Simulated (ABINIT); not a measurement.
Effective mass calculation of SnO (part 1 of 3)

- system: SnO (P4/nmm, 4 atoms in the cell)
- method: Kohn-Sham DFT of a periodic cell, LDA, PseudoDojo NC SR LDA v0.4.1 standard, no spin polarisation (ABINIT 10.8.3)

The structure derives from a Materials Project entry.

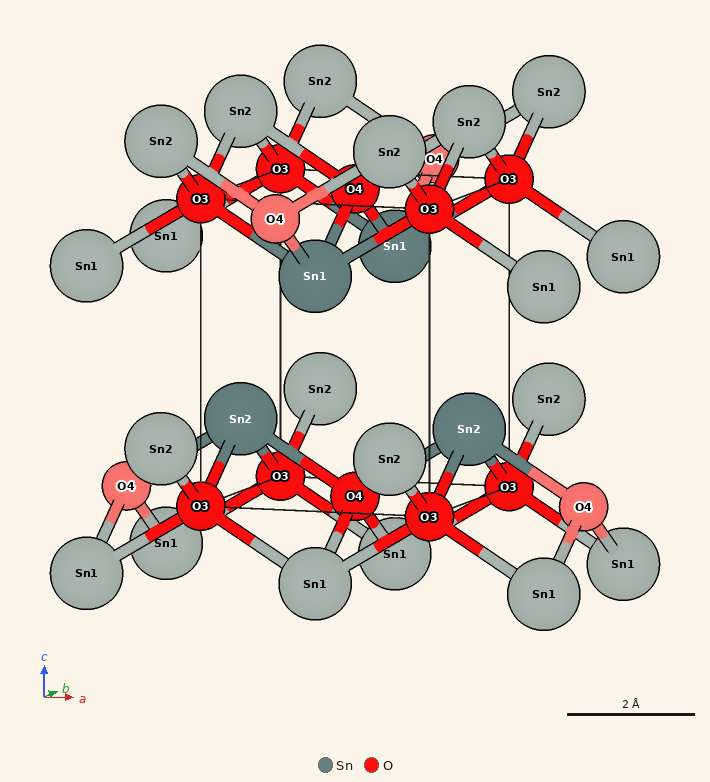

Fig. 1: The structure (ball-and-stick view of the cell of the calculation, seen slightly off an axis; neighbours outside the cell are drawn fainter; atoms are numbered from 1 in the order of the input). An atom can appear more than once, as a periodic image. Near neighbours in the periodic cell (some may lie outside the picture): Sn has 4 O at 2.23 Å; O has 4 Sn at 2.23 Å.

### The input
```
# Datasets
ndtset 3

# Pseudopotentials
pp_dirpath "./"
pseudos "Sn.upf, O.upf"

# Structure
acell 3.81369522 3.81369522 4.8869133 Angstrom
rprim
     1.0000000000     0.0000000000     0.0000000000
     0.0000000000     1.0000000000     0.0000000000
     0.0000000000     0.0000000000     1.0000000000
ntypat 2
znucl 50 8
natom 4
typat 1 1 2 2
xred
            1/2            0.0   0.7646261400
            0.0            1/2   0.2353738600
            0.0            0.0            0.0
            1/2            1/2            0.0

# Plane-wave basis
ecut 35.0

# Exchange and correlation
ixc 7

# Bands and occupations
occopt 1

# SCF cycle
nstep 80
diemac 6.0

# Output
iomode 3
prteig 0
prtebands 0

# Dataset 1: ground state
kptopt1 1
ngkpt1 5 5 4
nshiftk1 1
shiftk1 0.0 0.0 0.0
nband1 20
tolvrs1 1.0e-14
prtden1 1
prtwf1 0

# Datasets 2 and 3: the band edges
kptopt2 0
nkpt2 2
kpt2
  0.0 0.0 0.0
  0.4000000000 0.4000000000 0.0
istwfk2 2*1
nband2 26
getden2 1
kptopt3 0
nkpt3 2
kpt3
  0.0 0.0 0.0
  0.4000000000 0.4000000000 0.0
istwfk3 2*1
nband3 26
getden3 1

# Dataset 2: bands at fixed density
iscf2 -2
nbdbuf2 2
tolwfr2 1.0e-20
nstep2 200

# Dataset 3: effective masses
iscf3 -3
getwfk3 2
rfelfd3 2
rfdir3 1 1 1
nqpt3 1
qpt3 0.0 0.0 0.0
tolwfr3 1.0e-20
nbdbuf3 2
nstep3 200
efmas3 1
efmas_bands3 20 20 21 21
efmas_calc_dirs3 1
efmas_n_dirs3 5
efmas_dirs3
  1 0 0
  0 1 0
  0 0 1
  1 1 0
  1 1 1
efmas_ntheta3 100
prtwf3 0
prtden3 0
prtpot3 0
```

Machine: 1 thread of AMD EPYC (Zen 5), 32 GiB of memory available, shared host.

Run as:
```bash
abinit run.abi > log 2>&1
```

### What the program printed
```
.Version 10.8.3 of ABINIT
 DATASET    1 : space group P4/n m m (#129); Bravais tP (primitive tetrag.)
================================================================================
 Values of the parameters that define the memory need for DATASET  1.
     intxc =       0    ionmov =       0      iscf =       7    lmnmax =       6
     lnmax =       6     mgfft =      50  mpssoang =       3    mqgrid =    3001
     natom =       4  nloc_mem =       1    nspden =       1   nspinor =       1
    nsppol =       1      nsym =      16    n1xccc =    2501    ntypat =       2
    occopt =       1   xclevel =       1
       mpw =        4775          nfft =       80000          nkpt =          18
================================================================================
================================================================================

 DATASET    2 : space group P4/n m m (#129); Bravais tP (primitive tetrag.)
================================================================================
 Values of the parameters that define the memory need for DATASET  2.
     intxc =       0    ionmov =       0      iscf =      -2    lmnmax =       6
     lnmax =       6     mgfft =      50  mpssoang =       3    mqgrid =    3001
     natom =       4  nloc_mem =       1    nspden =       1   nspinor =       1
    nsppol =       1      nsym =      16    n1xccc =    2501    ntypat =       2
    occopt =       1   xclevel =       1
       mpw =        4805          nfft =       80000          nkpt =           2
================================================================================
================================================================================

 DATASET    3 : space group P4/n m m (#129); Bravais tP (primitive tetrag.)
================================================================================
 Values of the parameters that define the memory need for DATASET  3 (RF).
     intxc =       0      iscf =      -3    lmnmax =      18     lnmax =       6
     mgfft =      50  mpssoang =       3    mqgrid =    3001     natom =       4
  nloc_mem =       1    nspden =       1   nspinor =       1    nsppol =       1
      nsym =      16    n1xccc =    2501    ntypat =       2    occopt =       1
   xclevel =       1
      nfft =       80000          nkpt =           2
================================================================================
================================================================================

--------------------------------------------------------------------------------
------------- Echo of variables that govern the present computation ------------
--------------------------------------------------------------------------------
 -outvars: echo values of preprocessed input variables --------
            acell      7.2068394935E+00  7.2068394935E+00  9.2349277381E+00 Bohr
              amu      1.18710000E+02  1.59994000E+01
           diemac      6.00000000E+00
             ecut      3.50000000E+01 Hartree
           getden1          0
           getden2          1
           getden3          1
           getwfk1          0
           getwfk2          0
           getwfk3          2
             iscf1          7
             iscf2         -2
             iscf3         -3
              ixc           7
           jdtset        1    2    3
           kptopt1          1
           kptopt2          0
           kptopt3          0
         kptrlatt        5    0    0      0    5    0      0    0    4
          kptrlen1     3.60341975E+01
          kptrlen2     3.00000000E+01
          kptrlen3     3.00000000E+01
            natom           4
            nband1         20
            nband2         26
            nband3         26
           nbdbuf1          0
           nbdbuf2          2
           nbdbuf3          2
           ndtset           3
            ngfft          40      40      50
             nkpt1         18
             nkpt2          2
             nkpt3          2
             nqpt1          0
             nqpt2          0
             nqpt3          1
            nstep1         80
            nstep2        200
            nstep3        200
             nsym          16
           ntypat           2
        optdriver1          0
        optdriver2          0
        optdriver3          1
           prtden1          1
           prtden2          1
           prtden3          0
        prtebands           0
           prteig           0
            prtwf1          0
            prtwf2          1
            prtwf3          0
           rfelfd1          0
           rfelfd2          0
           rfelfd3          2
           shiftk1     0.00000000E+00  0.00000000E+00  0.00000000E+00
           shiftk2     5.00000000E-01  5.00000000E-01  5.00000000E-01
           shiftk3     5.00000000E-01  5.00000000E-01  5.00000000E-01
          spgroup         129
           tolvrs1     1.00000000E-14
           tolvrs2     0.00000000E+00
           tolvrs3     0.00000000E+00
           tolwfr1     0.00000000E+00
           tolwfr2     1.00000000E-20
           tolwfr3     1.00000000E-20
            typat      1  1  2  2
           useylm1          0
           useylm2          0
           useylm3          1
           xangst      1.9068476100E+00  0.0000000000E+00  3.7366616531E+00
                       0.0000000000E+00  1.9068476100E+00  1.1502516469E+00
                       0.0000000000E+00  0.0000000000E+00  0.0000000000E+00
                       1.9068476100E+00  1.9068476100E+00  0.0000000000E+00
            xcart      3.6034197467E+00  0.0000000000E+00  7.0612671495E+00
                       0.0000000000E+00  3.6034197467E+00  2.1736605885E+00
                       0.0000000000E+00  0.0000000000E+00  0.0000000000E+00
                       3.6034197467E+00  3.6034197467E+00  0.0000000000E+00
             xred      5.0000000000E-01  0.0000000000E+00  7.6462614000E-01
                       0.0000000000E+00  5.0000000000E-01  2.3537386000E-01
                       0.0000000000E+00  0.0000000000E+00  0.0000000000E+00
                       5.0000000000E-01  5.0000000000E-01  0.0000000000E+00
            znucl       50.00000    8.00000

================================================================================

 chkinp: Checking input parameters for consistency, jdtset=   1.

 chkinp: Checking input parameters for consistency, jdtset=   2.

 chkinp: Checking input parameters for consistency, jdtset=   3.

================================================================================
== DATASET  1 ==================================================================

--- !DatasetInfo
iteration_state: {dtset: 1, }
dimensions: {natom: 4, nkpt: 18, mband: 20, nsppol: 1, nspinor: 1, nspden: 1, mpw: 4775, }
cutoff_energies: {ecut:  35.0, pawecutdg:  -1.0, }
electrons: {nelect:   4.00000000E+01, charge:   0.00000000E+00, occopt:   1.00000000E+00, tsmear:   1.00000000E-02, }
meta: {optdriver: 0, ionmov: 0, optcell: 0, iscf: 7, paral_kgb: 0, }
...

 Exchange-correlation functional for the present dataset will be:
  LDA: Perdew-Wang 92 LSD fit to Ceperley-Alder data - ixc=7
  J.P.Perdew and Y.Wang, PRB 45, 13244 (1992)

 Real(R)+Recip(G) space primitive vectors, cartesian coordinates (Bohr,Bohr^-1):
 R(1)=  7.2068395  0.0000000  0.0000000  G(1)=  0.1387571  0.0000000  0.0000000
 R(2)=  0.0000000  7.2068395  0.0000000  G(2)=  0.0000000  0.1387571  0.0000000
 R(3)=  0.0000000  0.0000000  9.2349277  G(3)=  0.0000000  0.0000000  0.1082846
 Unit cell volume ucvol=  4.7964862E+02 bohr^3
 Angles (23,13,12)=  9.00000000E+01  9.00000000E+01  9.00000000E+01 degrees

 getcut: wavevector=  0.0000  0.0000  0.0000  ngfft=  40  40  50
         ecut(hartree)=     35.000   => boxcut(ratio)=   2.03300

--- Pseudopotential description ------------------------------------------------
- pspini: atom type   1  psp file is ./Sn.upf
  50.00000  14.00000  180309                  znucl, zion, pspdat
12 -1012 2 -1 1608                            pspcod,pspxc,lmax,lloc,mmax
     nproj     2     2     2

- pspini: atom type   2  psp file is ./O.upf
   8.00000   6.00000  201201                  znucl, zion, pspdat
12 -1012 2 -1 926                             pspcod,pspxc,lmax,lloc,mmax
     nproj     2     2     1

   3.10050884E+03                                ecore*ucvol(ha*bohr**3)
--------------------------------------------------------------------------------

================================================================================

--- !BeginCycle
iteration_state: {dtset: 1, }
solver: {iscf: 7, nstep: 80, nline: 4, wfoptalg: 0, }
tolerances: {tolvrs: 1.00E-14, }
...

     iter   Etot(hartree)      deltaE(h)  residm     vres2
 ETOT  1  -188.69577392109    -1.887E+02 3.157E-01 2.978E+02
 ETOT  2  -190.12819087559    -1.432E+00 7.449E-02 1.493E+02
 ETOT  3  -190.17165476787    -4.346E-02 4.039E-02 1.737E+02
 ETOT  4  -190.15773811384     1.392E-02 4.577E-03 2.770E+02
 ETOT  5  -190.20234528526    -4.461E-02 6.479E-04 4.000E+00
 ETOT  6  -190.20266521186    -3.199E-04 5.676E-05 2.027E+00
 ETOT  7  -190.20283863828    -1.734E-04 6.009E-06 2.627E-01
 ETOT  8  -190.20286781172    -2.917E-05 1.757E-06 5.620E-05
 ETOT  9  -190.20286784587    -3.416E-08 7.131E-08 1.047E-03
 ETOT 10  -190.20286795942    -1.135E-07 1.902E-08 8.182E-06
 ETOT 11  -190.20286796159    -2.165E-09 1.211E-09 1.206E-07
 ETOT 12  -190.20286796170    -1.069E-10 3.342E-10 1.782E-08
 ETOT 13  -190.20286796171    -1.091E-11 2.253E-11 2.855E-11
 ETOT 14  -190.20286796171    -4.036E-12 6.932E-12 1.062E-11
 ETOT 15  -190.20286796172    -5.059E-12 4.598E-13 3.968E-12
 ETOT 16  -190.20286796171     1.705E-12 1.452E-13 6.215E-14
 ETOT 17  -190.20286796171     4.803E-12 9.667E-15 2.610E-14
 ETOT 18  -190.20286796170     6.565E-12 3.071E-15 3.516E-15

 At SCF step   18       vres2   =  3.52E-15 < tolvrs=  1.00E-14 =>converged.

 Cartesian components of stress tensor (hartree/bohr^3)
  sigma(1 1)=  1.33969606E-04  sigma(3 2)=  0.00000000E+00
  sigma(2 2)=  1.33969606E-04  sigma(3 1)=  0.00000000E+00
  sigma(3 3)=  1.22576777E-04  sigma(2 1)=  0.00000000E+00

--- !ResultsGS
iteration_state: {dtset: 1, }
comment   : Summary of ground state results
lattice_vectors:
- [  7.2068395,   0.0000000,   0.0000000, ]
- [  0.0000000,   7.2068395,   0.0000000, ]
- [  0.0000000,   0.0000000,   9.2349277, ]
lattice_lengths: [   7.20684,    7.20684,    9.23493, ]
lattice_angles: [ 90.000,  90.000,  90.000, ] # degrees, (23, 13, 12)
lattice_volume:   4.7964862E+02
convergence: {deltae:  6.565E-12, res2:  3.516E-15, residm:  3.071E-15, diffor: null, }
etotal    :  -1.90202868E+02
entropy   :   0.00000000E+00
fermie    :   1.88781679E-01
cartesian_stress_tensor: # hartree/bohr^3
- [  1.33969606E-04,   0.00000000E+00,   0.00000000E+00, ]
- [  0.00000000E+00,   1.33969606E-04,   0.00000000E+00, ]
- [  0.00000000E+00,   0.00000000E+00,   1.22576777E-04, ]
pressure_GPa:  -3.8298E+00
xred      :
- [  5.0000E-01,   0.0000E+00,   7.6463E-01, Sn]
- [  0.0000E+00,   5.0000E-01,   2.3537E-01, Sn]
- [  0.0000E+00,   0.0000E+00,   0.0000E+00,  O]
- [  5.0000E-01,   5.0000E-01,   0.0000E+00,  O]
cartesian_forces: # hartree/bohr
- [ -6.36236455E-31,  -6.39657081E-31,   3.85841605E-03, ]
- [  2.12078818E-31,   2.36023201E-31,  -3.85841605E-03, ]
- [  6.49918959E-31,  -2.70229462E-31,  -0.00000000E+00, ]
- [ -2.25761323E-31,   6.73863342E-31,  -0.00000000E+00, ]
force_length_stats: {min:   7.03859799E-31, max:   3.85841605E-03, mean:   1.92920803E-03, }
...

 Integrated electronic density in atomic spheres:
 ------------------------------------------------
 Atom  Sphere_radius  Integrated_density
    1        2.00000         10.51978503
    2        2.00000         10.51978503
    3        2.00000          6.17448980
    4        2.00000          6.17448980
================================================================================

 ----iterations are completed or convergence reached----

 Mean square residual over all n,k,spin=   94.095E-19; max=  30.712E-16
 reduced coordinates (array xred) for    4 atoms
       0.500000000000      0.000000000000      0.764626140000
       0.000000000000      0.500000000000      0.235373860000
       0.000000000000      0.000000000000      0.000000000000
       0.500000000000      0.500000000000      0.000000000000
 rms dE/dt=  1.4547E-02; max dE/dt=  3.5632E-02; dE/dt below (all hartree)
    1       0.000000000000      0.000000000000     -0.035632193416
    2       0.000000000000      0.000000000000      0.035632193416
    3      -0.000000000000      0.000000000000      0.000000000000
    4       0.000000000000     -0.000000000000      0.000000000000

 cartesian coordinates (angstrom) at end:
    1      1.90684761000000     0.00000000000000     3.73666165309366
    2      0.00000000000000     1.90684761000000     1.15025164690634
    3      0.00000000000000     0.00000000000000     0.00000000000000
    4      1.90684761000000     1.90684761000000     0.00000000000000

 cartesian forces (hartree/bohr) at end:
    1     -0.00000000000000    -0.00000000000000     0.00385841605114
    2      0.00000000000000     0.00000000000000    -0.00385841605114
    3      0.00000000000000    -0.00000000000000    -0.00000000000000
    4     -0.00000000000000     0.00000000000000    -0.00000000000000
 frms,max,avg= 1.5751918E-03 3.8584161E-03   0.000E+00  0.000E+00  0.000E+00 h/b

 cartesian forces (eV/Angstrom) at end:
    1     -0.00000000000000    -0.00000000000000     0.19840773066803
    2      0.00000000000000     0.00000000000000    -0.19840773066803
    3      0.00000000000000    -0.00000000000000    -0.00000000000000
    4     -0.00000000000000     0.00000000000000    -0.00000000000000
 frms,max,avg= 8.0999617E-02 1.9840773E-01   0.000E+00  0.000E+00  0.000E+00 e/A
 length scales=  7.206839493484  7.206839493484  9.234927738056 bohr
              =  3.813695220000  3.813695220000  4.886913300000 angstroms
 Fermi (or HOMO) energy (hartree) =   0.18878   Average Vxc (hartree)=  -0.39712
 Eigenvalues (hartree) for nkpt=  18  k points:
 kpt#   1, nband= 20, wtk=  0.01000, kpt=  0.0000  0.0000  0.0000 (reduced coord)
  -0.60997   -0.59521   -0.59521   -0.59465   -0.59326   -0.59291   -0.59124   -0.59087
  -0.59050   -0.59050   -0.53911   -0.43784   -0.09268   -0.05067   -0.03771   -0.03771
   0.06572    0.07654    0.07654    0.18878
 prteigrs : prtvol=0 or 1, do not print more k-points.

--- !EnergyTerms
iteration_state     : {dtset: 1, }
comment             : Components of total free energy in Hartree
kinetic             :  1.16065625825515E+02
hartree             :  4.87965152523851E+01
xc                  : -5.16782062948288E+01
Ewald energy        : -1.17059765118233E+02
psp_core            :  6.46412539139775E+00
local_psp           : -1.42774803832946E+02
non_local_psp       : -5.00163591849921E+01
total_energy        : -1.90202867961702E+02
total_energy_eV     : -5.17568370519921E+03
band_energy         : -1.35831228902576E+01
...

 Cartesian components of stress tensor (hartree/bohr^3)
  sigma(1 1)=  1.33969606E-04  sigma(3 2)=  0.00000000E+00
  sigma(2 2)=  1.33969606E-04  sigma(3 1)=  0.00000000E+00
  sigma(3 3)=  1.22576777E-04  sigma(2 1)=  0.00000000E+00

-Cartesian components of stress tensor (GPa)         [Pressure= -3.8298E+00 GPa]
- sigma(1 1)=  3.94152188E+00  sigma(3 2)=  0.00000000E+00
- sigma(2 2)=  3.94152188E+00  sigma(3 1)=  0.00000000E+00
- sigma(3 3)=  3.60633330E+00  sigma(2 1)=  0.00000000E+00

================================================================================
== DATASET  2 ==================================================================
```

Run time: the ABINIT run behind this (4 atoms in its input) needed 64 s (wall time) on one thread of AMD EPYC 9R45 (Zen 5). The machine was shared with other jobs, which can slow a run.
